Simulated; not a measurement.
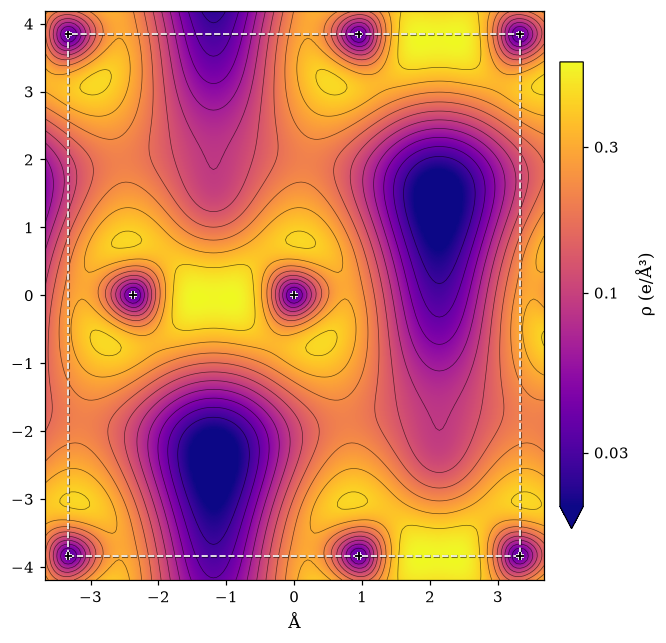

The valence pseudo-density on a plane through atoms (crosses mark nuclei in the plane).

These are results of an electronic-structure code, Kohn-Sham DFT of a periodic cell, PBE0, built-in PAW, not measurements.

Candidates:
A. Si, a = 6.65 Å, b = 6.65 Å, c = 3.84 Å, α = 90.00°, β = 90.00°, γ = 90.00°. Space group I4/mmm; a cell that goes back to a database of computed crystals (as listed there, or changed since), not necessarily the ambient phase.
B. CuPd, a = 2.97 Å, b = 4.30 Å, c = 4.10 Å, α = 90.00°, β = 90.00°, γ = 90.00°. Space group Cmmm; a cell that goes back to a database of computed crystals (as listed there, or changed since), not necessarily the ambient phase; computed pressure about 8 GPa in this cell.
C. TePt, a = 4.21 Å, b = 4.21 Å, c = 5.60 Å, α = 90.00°, β = 90.00°, γ = 120.00°. Space group P6₃/mmc; a cell that goes back to a database of computed crystals (as listed there, or changed since), not necessarily the ambient phase.

### Which candidate gave the map?

Candidate A: Si on the (101) plane of the conventional cell, which holds Si.

Wall times: PBE0 single point (2 runs, 2 to 4 atoms), 22 to 47 s each; PBE0 cell relaxation (4 atoms), 59 s. They ran on one NVIDIA H100 GPU, with 2 threads of AMD EPYC 7R13 (Zen 3). This isn't a like-for-like benchmark. The hosts were shared with other jobs. The program was a development build.
